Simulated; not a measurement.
Si2Ni: several calculations on one system

Part 1: Relaxation

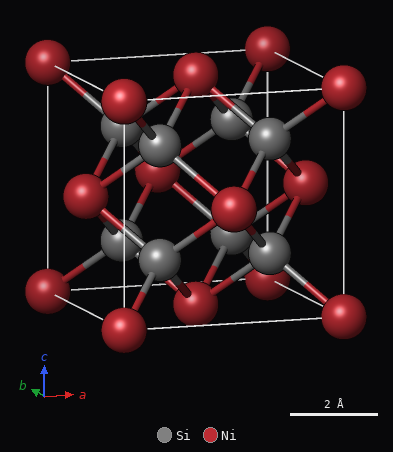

Starting structure of solid Si₂Ni (set up in Fm-3m). A ball-and-stick model of the conventional cell (4 times the calculation's cell), seen slightly off an axis. Lengths and directions refer to the drawn axes.

Computed with DFT PBE, scalar-relativistic, plane waves, PAW.

Input file:
```yaml
crystal:
  lattice:
    - [0.0, 2.6975, 2.6975]
    - [2.6975, 0.0, 2.6975]
    - [2.6975, 2.6975, 0.0]
  atoms:
    - { symbol: Si, position: [0.25, 0.25, 0.25] }
    - { symbol: Si, position: [0.75, 0.75, 0.75] }
    - { symbol: Ni, position: [0.0, 0.0, 0.0] }
basis:
  ecutwfc: 420
kpoints:
  mp_grid: { grid: [14, 14, 14] }
hamiltonian:
  xc: pbe
scf:
  occupations: { method: gaussian, width: 0.1 }
output:
  forces: true
  stress: true
  eigenvalues: true
relax:
  adjacent_minimum: "off"
  f_tol: 0.005
  max_steps: 80
  cell: { stress_tol: 0.05 }
```

Command:
```bash
dft run input.yaml --threads 1 --pin off --max-ram 2560MiB --backend cpu --events-out ev --progress --plain --runs-dir out
```

**What does the optimiser find from here?**

The atoms keep their places relative to the cell (all moves are under 0.005 Å). The drawn cell changes as follows: a = b = c 5.395 → 5.447 Å (+1.0 %); the volume changes by +2.9 %. Some distances before and after: Si1–Ni3 2.336 → 2.359 Å. The space group stays Fm-3m (No. 225). After 3 accepted moves (4 points after the start) the energy has fallen by 15.4 meV per cell of the calculation. All forces vanish by symmetry, so only the cell relaxes. The pressure goes from 4.44 to 0.01 GPa. At 1 point the geometry stayed and the basis and grid were re-selected for the new cell (energy shift of 0.4 meV per cell of the calculation at most each time). Cost: 14 s on 1 thread of Intel(R) Xeon(R) Platinum 8488C (Sapphire Rapids), with other jobs on the host, peak memory 0.44 GiB.

History of the run:

```csv
step,"E − E(0), meV/atom","pressure, GPa","volume, Å³/atom",note
0,0.00,4.44,13.086,
1,-3.97,2.01,13.287,
2,-5.03,0.09,13.458,
3,-5.03,0.00,13.466,
4,-5.15,0.01,13.466,"same geometry, new basis"
```

After the run, drawn alike:

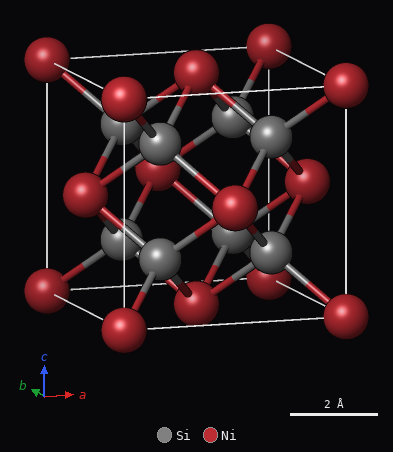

Part 2: Scan

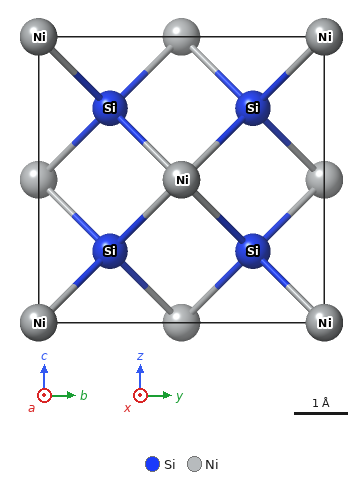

Energy scan for solid Si2Ni (Fm-3m), in which the ratio of the cell's length along z to its lengths across, counted as 1 for the reference, is changed at fixed volume (a tetragonal or Bain path), with the atoms kept at their fractional coordinates. x, y and z are the Cartesian axes of the input. The picture shows the reference cell. Style: ball-and-stick. Shown: the conventional cell (4 times the calculation's cell), along the a axis. Lengths and directions refer to the drawn axes.

The calculation used an electronic-structure code, DFT PBE, scalar-relativistic, plane waves, PAW. (plane-wave cutoff 420 eV; k-point mesh 16 × 16 × 16; occupations gaussian; smearing width 0.15 eV; no spin polarisation). Energies (free energies at the smearing named) are counted from the relaxed crystal.

The input:
```yaml
crystal:
  lattice:
    - [0.0, 2.7234129004, 2.7234129004]
    - [2.7234129004, 0.0, 2.7234129004]
    - [2.7234129004, 2.7234129004, 0.0]
  atoms:
    - { symbol: Si, position: [0.25, 0.25, 0.25] }
    - { symbol: Si, position: [0.75, 0.75, 0.75] }
    - { symbol: Ni, position: [0.0, 0.0, 0.0] }
basis:
  ecutwfc: 420
kpoints:
  mp_grid: { grid: [16, 16, 16] }
hamiltonian:
  xc: pbe
scf:
  occupations: { method: gaussian, width: 0.15 }
output:
  forces: true
  stress: true
  eigenvalues: true
```

Command:
```bash
dft run input.yaml --threads 1 --pin off --max-ram 2560MiB --backend cpu --events-out ev --progress --plain --runs-dir out
```

Predict the energy profile (the relative ratio: 0.650, 0.707, 0.780, 0.850, 0.920, 0.960, 1.000, 1.050, 1.100, 1.200, 1.300, 1.414, 1.500).

| axial ratio over its reference value | E − E(ref) (meV/atom) |
| --- | --- |
| 0.650 | 793 |
| 0.707 | 416 |
| 0.780 | 157 |
| 0.850 | 49 |
| 0.920 | 11 |
| 0.960 | 2 |
| 1.000 | 0 |
| 1.050 | 3 |
| 1.100 | 14 |
| 1.200 | 59 |
| 1.300 | 129 |
| 1.414 | 236 |
| 1.500 | 331 |

The lowest computed point lies at the relative ratio 1.00 (0 meV/atom). The distortion takes the space group from Fm-3m to I4/mmm. At the relative ratio 1.50 the cell of the drawing goes a 5.447 → 4.758 Å, b 5.447 → 4.758 Å, c 5.447 → 7.137 Å.

Part 3: Scan

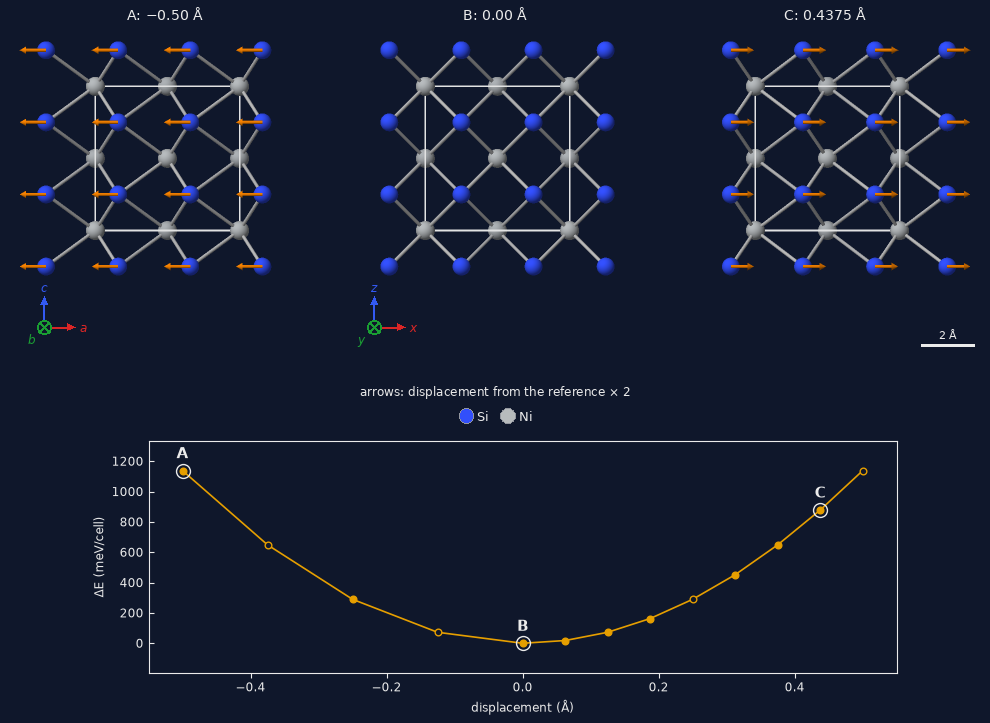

Crystalline Si₂Ni (Fm-3m): the whole Si sublattice is shifted rigidly, along Cartesian [1 0 0], all else fixed. The lettered frames are marked on the plot. Hollow markers are points alike by symmetry, not computed again. Style: ball-and-stick. Shown: the conventional cell (4 times the calculation's cell), along the b axis. Orange arrows: displacements from the reference. Lengths and directions refer to the drawn axes.

Theory: DFT PBE, scalar-relativistic, plane waves, PAW. Set-up: plane-wave cutoff 420 eV; k-point mesh 16 × 16 × 16; occupations gaussian; smearing width 0.15 eV; no spin polarisation. Energies (free energies at the smearing named) are counted from the relaxed crystal.

Question: Read off the main features of the energy profile.

Answer: The lowest computed point lies at the displacement 0.00 Å (0 meV/cell). A fit over the points gives a curvature at zero of about 9.3 eV/Å² per cell. The well is symmetric. At the highest point the shortest interatomic distance is 2.11 Å, against 2.36 Å in the reference. The distortion takes the space group from Fm-3m to I4mm.
